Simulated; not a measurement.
System: FeSn15S32 (cell with a defect).

Input

```
crystal:
  lattice:
    - [9.257812285, -3.2070002489, 6.8276762004]
    - [1.851562457, 9.6210007467, -6.8276762004]
    - [-9.257812285, 3.2070002489, 6.8276762004]
  atoms:
    - { symbol: Fe, position: [0.25, 0.125, 0.875], spin: 4.0 }
    - { symbol: Sn, position: [0.0019481556, 0.0012180053, -0.0023470492] }
    - { symbol: Sn, position: [0.5003594116, 0.000346756, 0.5010865561] }
    - { symbol: Sn, position: [-0.0003594116, 0.249653244, 0.2489134439] }
    - { symbol: Sn, position: [0.4980518444, 0.2487819947, 0.7523470492] }
    - { symbol: Sn, position: [-0.0003594116, 0.5007271445, 0.4999873444] }
    - { symbol: Sn, position: [0.0019481556, 0.7542952048, 0.7507301502] }
    - { symbol: Sn, position: [0.75, 0.125, 0.375] }
    - { symbol: Sn, position: [0.25, 0.3724768786, 0.1224768786] }
    - { symbol: Sn, position: [0.75, 0.3762558953, 0.6262558953] }
    - { symbol: Sn, position: [0.25, 0.625, 0.375] }
    - { symbol: Sn, position: [0.75, 0.625, 0.875] }
    - { symbol: Sn, position: [0.25, 0.8775231214, 0.6275231214] }
    - { symbol: Sn, position: [0.4980518444, 0.4957047952, -0.0007301502] }
    - { symbol: Sn, position: [0.5003594116, 0.7492728555, 0.2500126556] }
    - { symbol: Sn, position: [0.75, 0.8737441047, 0.1237441047] }
    - { symbol: S, position: [0.4252909491, 0.312442425, 0.0876611704] }
    - { symbol: S, position: [0.1920995281, 0.2091131665, 0.232621028] }
    - { symbol: S, position: [0.6904191526, 0.2083714807, 0.7346477885] }
    - { symbol: S, position: [0.1908047419, 0.4582601671, 0.4825445748] }
    - { symbol: S, position: [0.6931027882, 0.4592675598, 0.9838352285] }
    - { symbol: S, position: [0.1920995281, 0.7094785001, 0.7329863616] }
    - { symbol: S, position: [0.1981325983, 0.9753283114, 0.9728042869] }
    - { symbol: S, position: [0.9410927645, 0.3340164687, 0.6084751543] }
    - { symbol: S, position: [0.4412965677, 0.5816518638, 0.3567816523] }
    - { symbol: S, position: [0.9432384379, 0.586280125, 0.8586351878] }
    - { symbol: S, position: [0.4412965677, 0.8345149154, 0.6096447039] }
    - { symbol: S, position: [0.9432384379, 0.83460325, 0.1069583129] }
    - { symbol: S, position: [0.4252909491, 0.0876297787, 0.8628485241] }
    - { symbol: S, position: [0.6904191526, 0.7057713641, 0.2320476719] }
    - { symbol: S, position: [0.6916467322, 0.9583855222, 0.4832612099] }
    - { symbol: S, position: [0.9410927645, 0.0826176102, 0.3570762957] }
    - { symbol: S, position: [0.8083532678, 0.2916144778, 0.2667387901] }
    - { symbol: S, position: [0.5589072355, 0.1673823898, 0.3929237043] }
    - { symbol: S, position: [0.0747090509, 0.1623702213, 0.8871514759] }
    - { symbol: S, position: [0.5567615621, 0.41539675, 0.6430416871] }
    - { symbol: S, position: [0.0587034323, 0.4154850846, 0.1403552961] }
    - { symbol: S, position: [0.5567615621, 0.663719875, 0.8913648122] }
    - { symbol: S, position: [0.5589072355, 0.9159835313, 0.1415248457] }
    - { symbol: S, position: [0.3018674017, 0.2746716886, 0.7771957131] }
    - { symbol: S, position: [0.8095808474, 0.5442286359, 0.5179523281] }
    - { symbol: S, position: [0.3079004719, 0.5405214999, 0.0170136384] }
    - { symbol: S, position: [0.8068972118, 0.7907324402, 0.7661647715] }
    - { symbol: S, position: [0.3091952581, 0.7917398329, 0.2674554252] }
    - { symbol: S, position: [0.8095808474, 0.0416285193, 0.0153522115] }
    - { symbol: S, position: [0.0587034323, 0.6683481362, 0.3932183477] }
    - { symbol: S, position: [0.0747090509, 0.937557575, 0.6623388296] }
    - { symbol: S, position: [0.3079004719, 0.0408868335, 0.517378972] }
  host:
    lattice:
      - [3.703124914, 0.0, 0.0]
      - [-1.851562457, 3.2070002489, 0.0]
      - [0.0, 0.0, 6.8276762004]
    atoms:
      - { symbol: Sn, position: [0.0, 0.0, 0.0] }
      - { symbol: S, position: [0.3333333333, 0.6666666667, 0.2164499868] }
      - { symbol: S, position: [0.6666666667, 0.3333333333, 0.7835500132] }
basis:
  ecutwfc: 420
  xc_grid: 2
kpoints:
  mp_grid: { grid: [2, 2, 2], shift: [0.5, 0.5, 0.5] }
hamiltonian:
  xc: pbe
scf:
  occupations: { method: gaussian, width: 0.01 }
output:
  forces: true
  stress: false
  eigenvalues: true
  populations: true
  charged_corrections:
    defect_position: [0.25, 0.125, 0.875]
    epsilon: [[16.6789, 0.0, 0.0], [0.0, 16.6789, 0.0], [0.0, 0.0, 3.6595]]
  write_density: true
  write_potential: true
  elf: true
  volumetric_format: npy
magnetization:
  spin_polarized: true
relax:
  adjacent_minimum: "off"
  f_tol: 0.025
  max_steps: 45
```

Command:

```sh
dft run input.yaml --threads 4 --pin off --max-ram 6144MiB --backend cpu --events-out ev --progress --plain --runs-dir out
```

The fields are those of the relaxed geometry.

Spin-polarised.

All numbers below come from DFT PBE, scalar-relativistic, plane waves, PAW.

### Predict the valence pseudo-density, electron localisation function and spin density between the atoms.

Sn–S (2.60 Å): ρ at the midpoint is about 0.43 e/Å³; the ELF peaks at about 0.90 in the valence shell of S, 0.8 Å from its nucleus, and is about 0.55 at the midpoint.
The spin density sits on Fe: +1.9 μB in one cell of 48 atoms: a single local moment. The cell of the calculation (48 atoms) carries 2.0 μB of net spin moment.

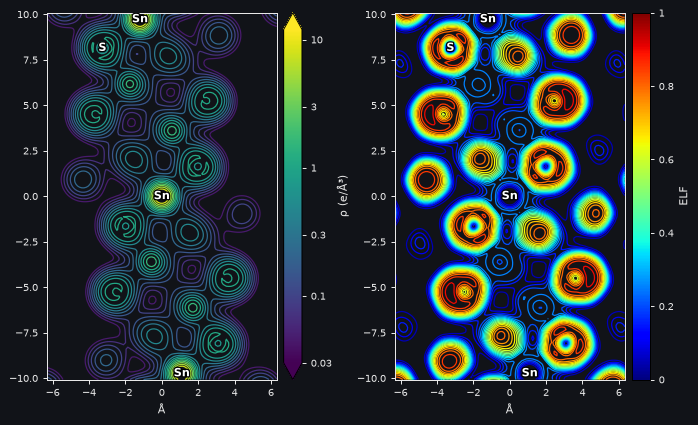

Computed valence pseudo-density and electron localisation function on the (101) plane of the calculation cell, in this order. Atoms just off the plane (Sn, 0.7 Å away and S, 0.3 Å away) can leave unmarked features too.

Core electrons are frozen (PAW), and the valence fields are smoothed inside the atomic spheres.

Timing: a run of the PBE relaxation behind this (48 atoms in its input) took 4.5 min on 4 threads of Arm Neoverse V1, with a peak memory of 4.5 GiB. The machine was shared, so the time is rough. The program was a development build.
